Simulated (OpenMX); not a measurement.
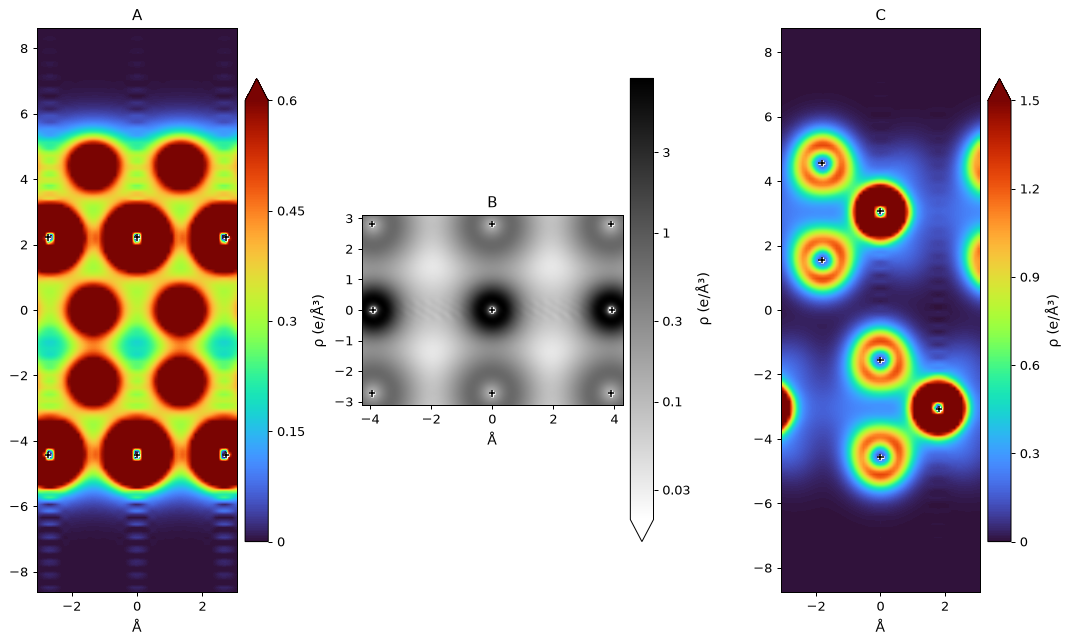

The valence pseudo-density of 3 systems, each on a plane through atoms (crosses mark nuclei in the plane).

Theory: Kohn-Sham DFT of a periodic cell, PBE, OpenMX 2013 PBE set in OpenMX.

System 1: InP, the (011̄) plane of the conventional cell. Space group P1; a structure from a database of computed crystals, not necessarily the ambient phase; changed on purpose from its base cell (atoms moved at random by about 0.05 A).

```yaml
crystal:
  lattice:
    - [-2.76883, 0.00000, -2.76883]
    - [-2.76883, 2.76883, 0.00000]
    - [0.00000, 2.76883, -2.76883]
  atoms:
    - { symbol: In, position: [0.00690, 0.98367, 0.00587] }
    - { symbol: P, position: [0.49566, 0.51503, 0.48772] }
```

System 2: MoS$_{2}$ (slab), the (110) plane of the calculation cell, a cut from vacuum to vacuum. Not relaxed (largest force component 1.9 eV/Å).

```xyz
6
Lattice="3.1630 0.0000 0.0000 -1.5815 2.7392 0.0000 0.0000 0.0000 24.1268" Properties=species:S:1:pos:R:3 pbc="T T T"
S     0.0000    1.8262    7.5001
Mo    1.5815    0.9131    9.0020
S     0.0000    1.8262   10.5036
S     0.0000    0.0000   13.6232
Mo    0.0000    1.8262   15.1253
S     0.0000    0.0000   16.6268
```

System 3: Ir (slab), the (100) plane of the calculation cell, a cut from vacuum to vacuum. 

```
CELL_PARAMETERS angstrom
2.71487 0.00000 0.00000
-1.35743 2.35114 0.00000
0.00000 0.00000 23.86671
ATOMIC_POSITIONS crystal
Ir 0.66667 0.33333 0.31425
Ir 0.33333 0.66667 0.40712
Ir 0.00000 0.00000 0.50000
Ir 0.66667 0.33333 0.59288
Ir 0.33333 0.66667 0.68575
```

### Which map belongs to which system?

Panel A is system 3, Ir: the plane holds Ir. Ir–Ir (2.71 Å): ρ at the midpoint is about 0.47 e/Å³. Panel B is system 1, InP: the plane holds In and P. In–P (2.73 Å): the density is about 0.29 e/Å³ at the midpoint. Panel C is system 2, MoS$_{2}$: the plane holds S and Mo. Mo–S (2.36 Å): ρ is about 0.61 e/Å³ halfway.

Cost: 3 timed runs behind this (PBE single point; inputs of 2 to 6 atoms) needed 82 s to 7.2 min of wall time each, on one thread of Arm Neoverse V2. Launch command of the longest: `openmx Ir.dat -nt 1 > Ir.std`. The hosts were shared, so the times are rough.
